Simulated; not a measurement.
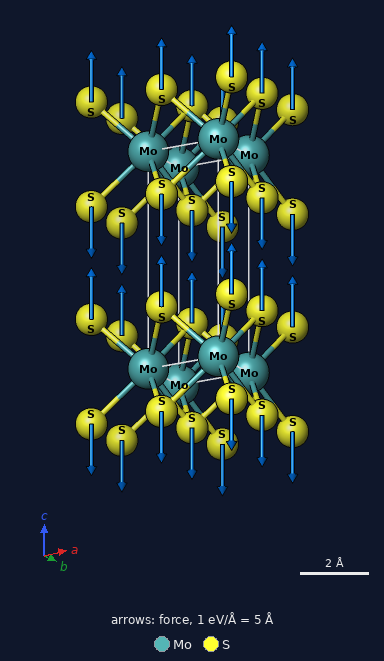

Starting geometry of a crystal of MoS2 (a generated structure, set up in P-6m2) with the computed forces as blue arrows. Style: ball-and-stick. Shown: the cell of the calculation, from a free direction.

Case: Se → S, W → Mo on all its sites, cell and atoms relaxed.

Computed with an electronic-structure code, DFT PBE+D3(BJ), scalar-relativistic, plane waves, PAW. Set-up: plane-wave cutoff 420 eV; k-point mesh 12 × 12 × 4; occupations gaussian; smearing width 0.02 eV; no spin polarisation; cell and atoms relaxed; force threshold 0.01 eV/Å; at most 60 steps.

> Is this structure relaxed? If not, where do the atoms go?

It isn't relaxed: the largest force vector, on S atoms, is 0.32 eV/Å. Measured relative to the changing cell, the final displacements run against the starting forces (cosine between the two patterns −1.00). The largest moves relative to the cell, 0.032 Å, are those of S atoms. Mo stays in place. The volume changes by +6.8 %, with a = b 3.068 → 3.149 Å (+2.6 %), c 6.555 → 6.648 Å (+1.4 %). Near-neighbour distances that change, for instance: Mo–Mo 3.068 → 3.149 Å, Mo–S 2.372 → 2.400 Å. The space group stays P-6m2 (No. 187). The energy falls by 24.4 meV per atom in 4 accepted moves (5 points after the start). The largest force component goes from 0.32 to 0.00012 eV/Å. The pressure goes from 7.13 to 0.00 GPa. At 1 point the geometry stayed and the basis and grid were re-selected for the new cell (energy shift of 0.1 meV per atom at most each time).

The PBE+D3(BJ) cell relaxation behind this (3 atoms in its input) needed 20 s of wall time on one thread of Intel Xeon 6975P-C (Granite Rapids), with a peak memory of 0.44 GiB. Command: `dft run input.yaml --threads 1 --pin off --max-ram 2560MiB --backend cpu --events-out ev --progress --plain --runs-dir out`. The host was shared, and the program was a development build.
